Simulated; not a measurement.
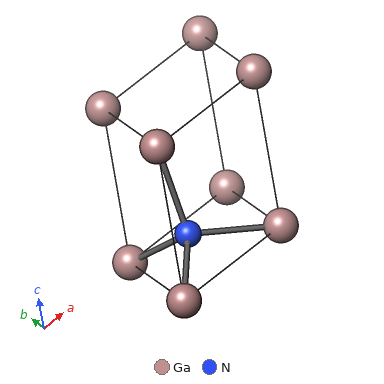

System: GaN, space group F-43m (No. 216). The picture shows the cell.

Input of the run:
```
crystal:
  lattice:
    - [0.0, 2.2535006075, 2.2535006075]
    - [2.2535006075, 0.0, 2.2535006075]
    - [2.2535006075, 2.2535006075, 0.0]
  atoms:
    - { symbol: Ga, position: [0.0, 0.0, 0.0] }
    - { symbol: "N", position: [0.25, 0.25, 0.25] }
hamiltonian:
  xc: pbesol
  pseudopotentials: { kind: paw }
kpoints:
  mp_grid: { grid: [7, 7, 7] }
scf:
  occupations: { method: fixed }
output:
  forces: true
  stress: true
elastic:
  mode: relaxed_ion
  stencil: two_point
```

Launched with:
```bash
dft run input.yaml --threads 2 --pin off --max-ram 5632MiB --backend cpu --events-out ev --progress --plain --runs-dir out
```

Method: plane-wave DFT, no spin polarisation; elastic constants in Voigt order on the axes of the given cell. Level: PBEsol.

k mesh 7×7×7; occupations fixed; potentials built-in PAW; wave cutoff 420 eV; density cutoff 1680 eV; program settings xc grid level 2, xc grid task forces.

Describe the result: the Young's modulus as a function of direction in the xy, xz and yz planes.

Over all directions E runs from 168 to 356 GPa, a ratio of 2.1. E is 168 GPa along x, y and z alike, and 356 GPa along the body diagonal x + y + z. The Hill averages are K = 184 GPa and G = 106 GPa; K/G = 1.74.

Stiffness matrix C (GPa), Voigt order:
|  | xx | yy | zz | yz | xz | xy |
| --- | --- | --- | --- | --- | --- | --- |
| xx | 266.7 | 142.3 | 142.3 | 0.0 | 0.0 | 0.0 |
| yy | 142.3 | 266.7 | 142.3 | 0.0 | 0.0 | 0.0 |
| zz | 142.3 | 142.3 | 266.7 | 0.0 | 0.0 | 0.0 |
| yz | 0.0 | 0.0 | 0.0 | 151.1 | 0.0 | 0.0 |
| xz | 0.0 | 0.0 | 0.0 | 0.0 | 151.1 | 0.0 |
| xy | 0.0 | 0.0 | 0.0 | 0.0 | 0.0 | 151.1 |

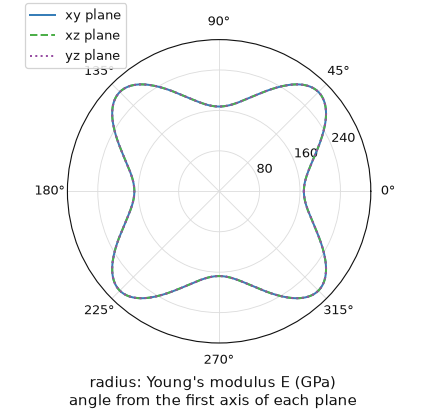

Time and hardware: the PBEsol elastic-constant run behind this (2 atoms in its input) took 8.3 s on 2 threads of Arm Neoverse V2, with a peak memory of 0.31 GiB. The host was shared, and the program was a development build.
